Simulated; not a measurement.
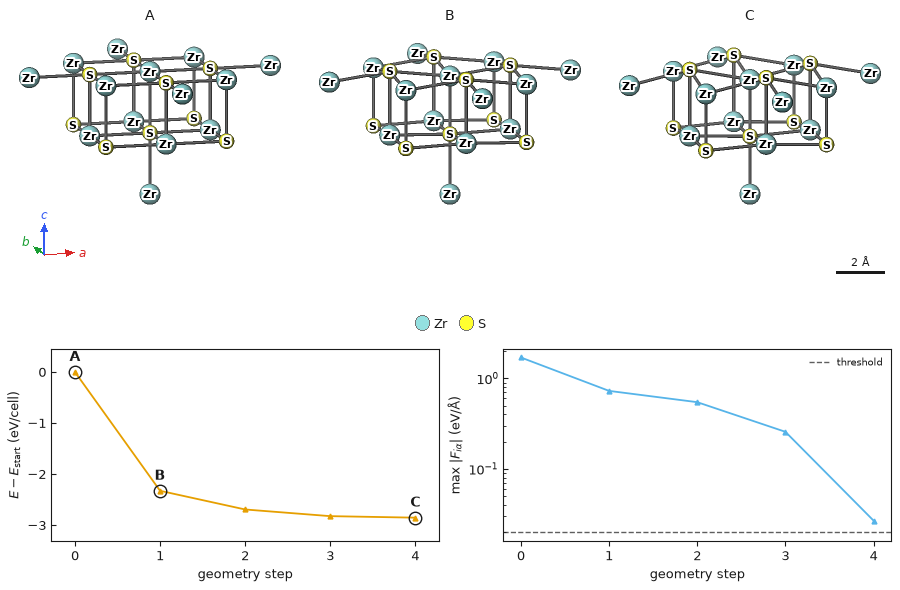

Frames of a constrained relaxation of a slab of composition ZrS (cut from the Fm-3m phase), marked on the history of the run. The picture is a ball-and-stick view of the atoms within 5.8 Å of the atom that moves most (axes of the 1 × 2 repeat of the cell, outlined in the plane, without the vacuum (origin shifted)), seen slightly off an axis.

Case: flat (0 0 1) slab. 12 atoms are held fixed.

The calculation used an electronic-structure code, DFT PBE, scalar-relativistic, plane waves, PAW.

The input:
```yaml
crystal:
  lattice:
    - [15.6855606117, 0.0, 0.0]
    - [0.0, 5.2285202039, 0.0]
    - [0.0, 0.0, 19.8427803058]
  atoms:
    - { symbol: Zr, position: [0.0, 0.0, 0.0755942452] }
    - { symbol: S, position: [0.1666666667, 0.0, 0.0755942452] }
    - { symbol: Zr, position: [0.0, 0.5, 0.2073429247] }
    - { symbol: S, position: [0.1666666667, 0.5, 0.2073429247] }
    - { symbol: Zr, position: [0.1666666667, 0.0, 0.2073429247] }
    - { symbol: S, position: [0.0, 0.0, 0.2073429247] }
    - { symbol: Zr, position: [0.1666666667, 0.5, 0.0755942452] }
    - { symbol: S, position: [0.0, 0.5, 0.0755942452] }
    - { symbol: Zr, position: [0.3333333333, 0.0, 0.0755942452] }
    - { symbol: S, position: [0.5, 0.0, 0.0755942452] }
    - { symbol: Zr, position: [0.3333333333, 0.5, 0.2073429247] }
    - { symbol: S, position: [0.5, 0.5, 0.2073429247] }
    - { symbol: Zr, position: [0.5, 0.0, 0.2073429247] }
    - { symbol: S, position: [0.3333333333, 0.0, 0.2073429247] }
    - { symbol: Zr, position: [0.5, 0.5, 0.0755942452] }
    - { symbol: S, position: [0.3333333333, 0.5, 0.0755942452] }
    - { symbol: Zr, position: [0.6666666667, 0.0, 0.0755942452] }
    - { symbol: S, position: [0.8333333333, 0.0, 0.0755942452] }
    - { symbol: Zr, position: [0.6666666667, 0.5, 0.2073429247] }
    - { symbol: S, position: [0.8333333333, 0.5, 0.2073429247] }
    - { symbol: Zr, position: [0.8333333333, 0.0, 0.2073429247] }
    - { symbol: S, position: [0.6666666667, 0.0, 0.2073429247] }
    - { symbol: Zr, position: [0.8333333333, 0.5, 0.0755942452] }
    - { symbol: S, position: [0.6666666667, 0.5, 0.0755942452] }
    - { symbol: Zr, position: [0.0, 0.0, 0.3390916041] }
    - { symbol: S, position: [0.1666666667, 0.0, 0.3390916041] }
    - { symbol: Zr, position: [0.1666666667, 0.5, 0.3390916041] }
    - { symbol: S, position: [0.0, 0.5, 0.3390916041] }
    - { symbol: Zr, position: [0.3333333333, 0.0, 0.3390916041] }
    - { symbol: S, position: [0.5, 0.0, 0.3390916041] }
    - { symbol: Zr, position: [0.5, 0.5, 0.3390916041] }
    - { symbol: S, position: [0.3333333333, 0.5, 0.3390916041] }
    - { symbol: Zr, position: [0.6666666667, 0.0, 0.3390916041] }
    - { symbol: S, position: [0.8333333333, 0.0, 0.3390916041] }
    - { symbol: Zr, position: [0.8333333333, 0.5, 0.3390916041] }
    - { symbol: S, position: [0.6666666667, 0.5, 0.3390916041] }
basis:
  ecutwfc: 420
kpoints:
  mp_grid: { grid: [3, 8, 1] }
hamiltonian:
  xc: pbe
scf:
  occupations: { method: gaussian, width: 0.1 }
output:
  forces: true
  eigenvalues: true
  populations: true
  write_density: true
  write_potential: true
  elf: true
  volumetric_format: npy
relax:
  adjacent_minimum: "off"
  f_tol: 0.02
  max_steps: 45
  constraints: [{ sites: [0, 1, 6, 7, 8, 9, 14, 15, 16, 17, 22, 23] }]
efield:
  axis: 3
  dipole_correction: true
  ramp_width: 0.04
```

Launched with:
```bash
dft run input.yaml --threads 4 --pin off --max-ram 11264MiB --backend cpu --events-out ev --progress --plain --runs-dir out
```

Question: What happens along the run?

Answer: The run was cut off at its time limit before the relaxation converged, so the last structure is only a point on the way. The largest moves, 0.34 Å, are those of Zr25, Zr27, Zr29, Zr31, Zr33 and Zr35. Zr25 goes along the normal (−c). Largest moves by element: Zr 0.34 Å, S 0.21 Å. The cell stays as it was. Some distances before and after: Zr21–Zr25 3.697 → 3.467 Å, Zr21–S34 2.614 → 2.834 Å, S20–Zr35 2.614 → 2.418 Å, Zr1–S6 2.614 → 2.468 Å. Bond angles that change, for instance: S26–Zr25–S34 180.0° → 155.9°, Zr25–S28–Zr25 180.0° → 155.9°, S6–Zr25–S26 90.0° → 102.0°. Over 4 geometry steps the energy falls by 2.852 eV per cell of the calculation. The largest force component left free by the constraints goes from 1.7 to 0.027 eV/Å. From step 0 to 1: Zr atoms move most (0.19 Å), energy −2.326 eV per cell of the calculation. From step 1 to 4: Zr atoms move most (0.15 Å), energy −0.526 eV per cell of the calculation.
